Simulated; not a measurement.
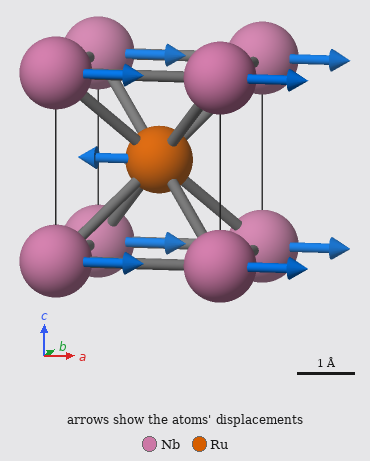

One vibrational mode of a crystal of NbRu at the zone centre. Displacements are drawn as blue arrows; their common scale and sign are arbitrary. Style: ball-and-stick. Shown: the cell of the calculation, slightly off an axis.

Method: DFT LDA, scalar-relativistic, plane waves, PAW. (plane-wave cutoff 420 eV; k-point mesh 14 × 14 × 12; occupations fermi dirac; smearing width 0.15 eV; no spin polarisation)

The frequencies depend somewhat on the k-mesh and the smearing.

> Describe the mode and give its frequency.

This is the E_u mode (doubly degenerate; one member of the set is drawn) at 159 cm⁻¹, the highest optical level, infrared-active by symmetry. The Nb sublattice moves against the Ru sublattice, along a; the kinetic energy is shared as Nb 52 %, Ru 48 %. In this calculation the crystal has no gap, so free carriers would screen its infrared response.

Run time: a run of the LDA phonon calculation behind this needed 1.7 min of wall time on one thread of Arm Neoverse V2, with a peak memory of 0.98 GiB. The host was shared, so the time is rough. The program was a development build.
